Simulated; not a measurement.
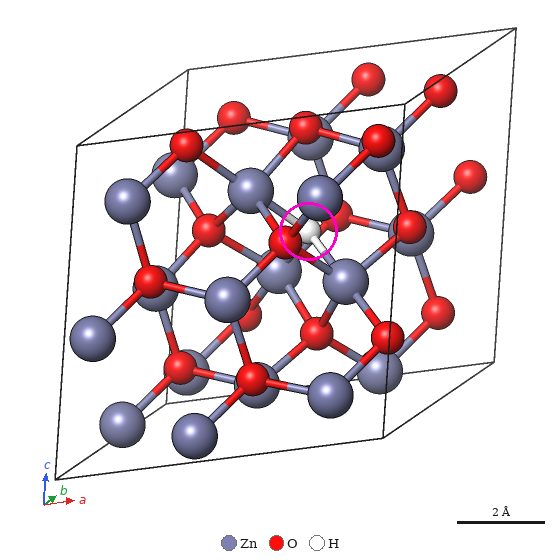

Crystal structure, ball-and-stick style, seen slightly off an axis. The supercell is outlined; an atom on or near a face, edge or corner is repeated at each equivalent position. The host is ZnO, in a cell of 36 sites, and the cell carries a charge of -1. A ring marks the defect's site.

How does this supercell depart from the perfect host?

Answer. An interstitial hydrogen atom. It is bonded to three Zn in a trigonal pyramidal arrangement at about 1.8 Å.

The atoms were relaxed in the host's cell with DFT PBE, scalar-relativistic, plane waves, PAW.

Timing: the PBE relaxation behind this (37 atoms in its input) took 93 s (wall time) on 4 threads of AMD EPYC 7R43 (Zen 3), with a peak memory of 2 GiB. The machine was shared with other jobs. The program was a development build.
